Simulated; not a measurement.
TiAl

The calculation's input:

```
crystal:
  lattice:
    - [-3.1713456453, 3.1713456453, 3.1713456453]
    - [3.1713456453, -3.1713456453, 3.1713456453]
    - [3.1713456453, 3.1713456453, -3.1713456453]
  atoms:
    - { symbol: Ti, position: [0.5, 0.5, 0.0] }
    - { symbol: Ti, position: [0.0, 0.0, 0.0] }
    - { symbol: Ti, position: [0.0, 0.5, 0.5] }
    - { symbol: Ti, position: [0.5, 0.0, 0.5] }
    - { symbol: Al, position: [0.5, 0.5, 0.5] }
    - { symbol: Al, position: [0.0, 0.0, 0.5] }
    - { symbol: Al, position: [0.0, 0.5, 0.0] }
    - { symbol: Al, position: [0.5, 0.0, 0.0] }
basis:
  ecutwfc: 500
kpoints:
  mp_grid: { grid: [14, 14, 14] }
hamiltonian:
  xc: r2scan
scf:
  occupations: { method: gaussian, width: 0.15 }
output:
  forces: true
  stress: true
  eigenvalues: true
  write_density: true
  write_potential: true
  elf: true
  volumetric_format: npy
```

Launched as:

```sh
dft run input.yaml --threads 2 --pin off --max-ram 5120MiB --backend cpu --events-out ev --progress --plain --runs-dir out
```

Space group Pm-3m; a cell that goes back to a database of computed crystals (as listed there, or changed since), not necessarily the ambient phase; computed without spin polarisation.

Computed with an electronic-structure code, DFT r2SCAN, scalar-relativistic, plane waves, PAW.

What can the converged valence pseudo-density and electron localisation function tell about the bonding?

Ti–Al (2.75 Å): ρ is about 0.2 e/Å³ halfway; the ELF is about 0.25 at the midpoint (no localised pair shows between them).

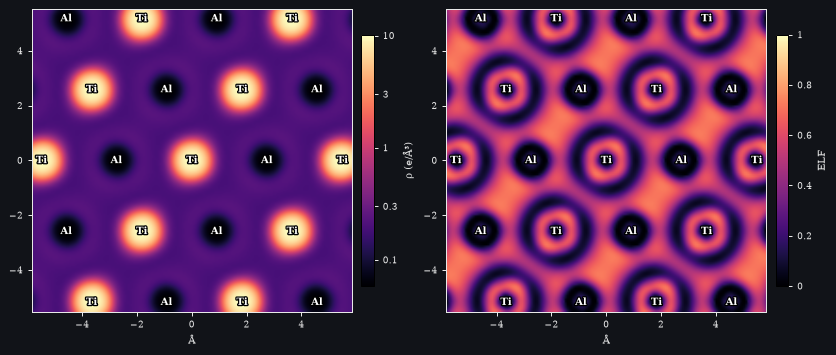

Computed valence pseudo-density and electron localisation function on the (010) plane of the calculation cell, in this order. 

Cost: a run of the r2SCAN single point behind this (8 atoms in its input) took 69 s on 2 threads of Intel Xeon at 2.5 GHz (Skylake/Cascade Lake), with a peak memory of 1.1 GiB. The host was shared, so the time is rough. The program was a development build.
